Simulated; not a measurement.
## HfRh3 (space group Pm-3m, No. 221): the states at the Fermi level

Input

```yaml
crystal:
  lattice:
    - [3.911, 0.0, 0.0]
    - [0.0, 3.911, 0.0]
    - [0.0, 0.0, 3.911]
  atoms:
    - { symbol: Hf, position: [0.0, 0.0, 0.0] }
    - { symbol: Rh, position: [0.0, 0.5, 0.5] }
    - { symbol: Rh, position: [0.5, 0.0, 0.5] }
    - { symbol: Rh, position: [0.5, 0.5, 0.0] }
basis:
  ecutwfc: 420
kpoints:
  mp_grid: { grid: [10, 10, 10] }
hamiltonian:
  xc: pbe
scf:
  occupations: { method: gaussian, width: 0.05 }
output:
  forces: true
  eigenvalues: true
  eigenstates:
    nscf_kmesh: { grid: [30, 30, 30] }
    top_band: c6
    de_dk: true
    localisation: true
  stress: true
checkpoint:
  write: ck
  compress: false
  write_wavefunctions: false
  write_every: 100000
```

Command:

```sh
dft run input.yaml --threads 1 --pin off --max-ram 3072MiB --backend cpu --events-out ev --progress --plain --runs-dir out
```

All numbers here come from DFT PBE, scalar-relativistic, plane waves, PAW; levels and slopes on a dense k mesh at the converged density. No spin polarisation. The levels come from a k mesh of 30×30×30 points. Cell and positions as given, without relaxation (residual pressure 6 GPa).

### 1. The sheets

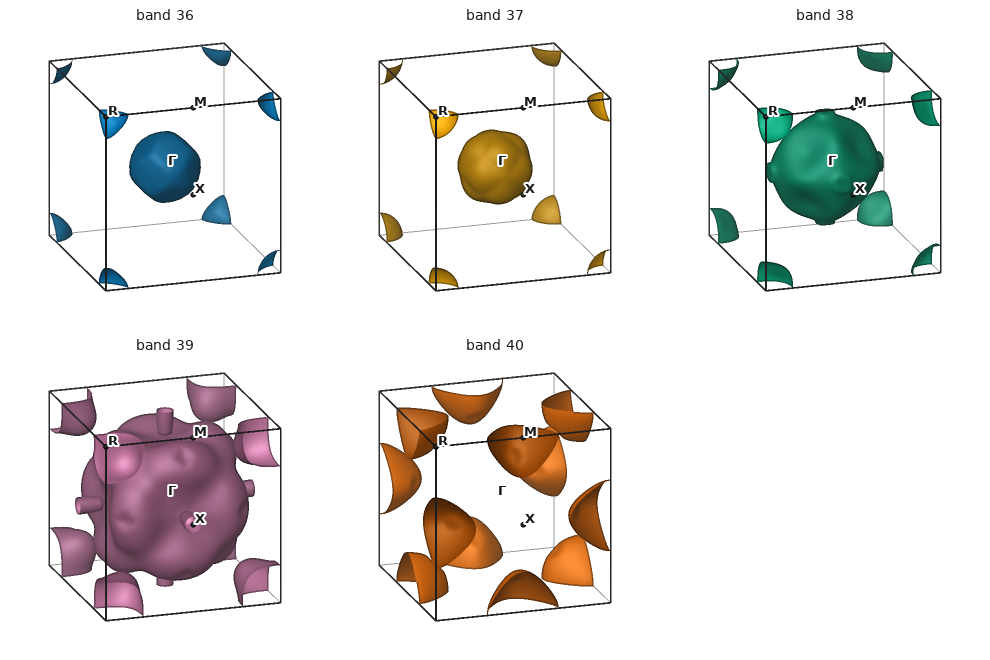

Fermi surface of this crystal. Each panel holds one band. The brighter face of a sheet looks towards empty states.

Q: What does each sheet look like, and where are the electron and hole pockets?

A: Five bands cross the Fermi level; this is a three-dimensional metal.

Band 36: one hole pocket centred at Γ (2.9 % of the zone) and one hole pocket centred at R (0.73 % of the zone).
Band 37: one hole pocket centred at Γ (3.6 % of the zone) and one hole pocket centred at R (0.82 % of the zone).
Band 38: one hole pocket centred at Γ (10 % of the zone) and one hole pocket centred at R (1.7 % of the zone).
Band 39: one hole pocket centred at Γ (34 % of the zone), one hole pocket centred at R (7.2 % of the zone) and three hole pockets centred at X (each 0.18 % of the zone), only 40 meV deep.
Band 40: three electron pockets centred at M (each 3.7 % of the zone).
A pocket cut by a face of the zone is counted once with the part on the opposite face.
The shape of the surface of band 39 changes its kind within 0.04 eV of this level, so small parts may appear, vanish, join or separate.

### 2. Weight on the atoms

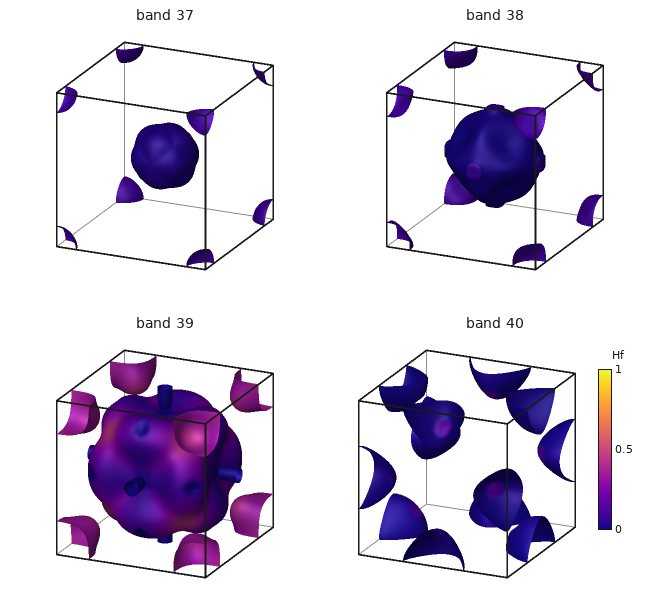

Fermi surface of this crystal (the four sheets of greatest area among five bands), coloured by the weight of the states on Hf (Voronoi cells).

Q: How much Hf character do the sheets have, and what else?

A: Band 37: Rh (94 %); Hf holds 6 %. Band 38: almost wholly on Rh; Hf holds 3 %. Band 39: Rh (81 %) and Hf (19 %). Band 40: almost wholly on Rh; Hf holds 3 %.

### 3. Cuts and bands

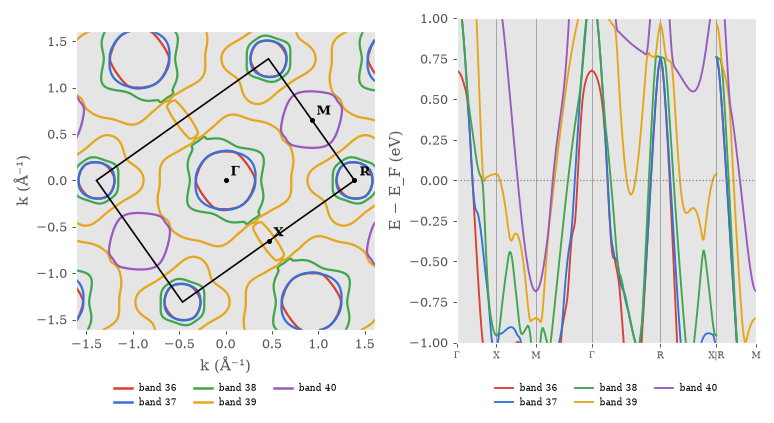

This crystal: cut through the Fermi surface in the plane through Γ, R and M, and the bands that cross the Fermi level.

Q: Give each band's level at the labelled points, in eV from the Fermi level.

A:
| band | Γ | R | M | X |
| --- | --- | --- | --- | --- |
| band 36 | +0.68 | +0.76 | below | below |
| band 37 | above | +0.76 | below | below |
| band 38 | above | +0.76 | below | −0.95 |
| band 39 | above | +0.96 | −0.85 | +0.04 |
| band 40 | above | above | −0.68 | above |

Negative values are filled states; "above" and "below" lie outside the plotted window.

### 4. Quantum oscillations

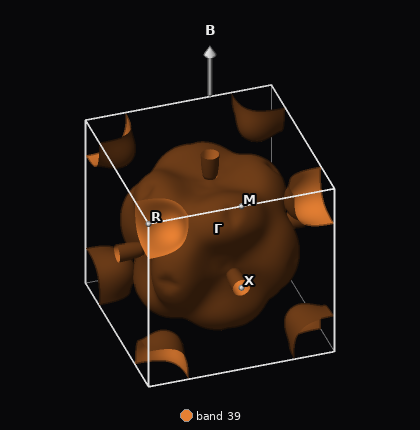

A band of this crystal with a closed pocket at the Fermi level (other bands may have more); the arrow B points along ⟨100⟩. One band is drawn. The brighter face of a sheet looks towards empty states. Conventional cell: a = 3.91 Å, b = 3.91 Å, c = 3.91 Å, α = 90.00°, β = 90.00°, γ = 90.00°.

Q: Estimate the largest cross-section normal to ⟨100⟩, and the quantum-oscillation frequency for a field along ⟨100⟩, of the pocket of band 39 at Γ and the pocket of band 39 at R.

A: The hole pocket of band 39 at Γ: about 1.4 Å⁻², so F = ħA/2πe ≈ 14 kT; it holds 0.68 holes per cell. The hole pocket of band 39 at R: about 0.48 Å⁻², so F = ħA/2πe ≈ 5.0 kT; it holds 0.14 holes per cell.

Spin-orbit coupling is left out; with Hf and Rh it can split, shift or remove sheets. Necks and pockets thinner than about two mesh steps aren't resolved, so separate pockets may in truth be joined.

The run (self-consistency and the dense mesh) took 110 s on 1 thread of Arm Neoverse V1, on a shared host, peak memory 1.1 GiB.
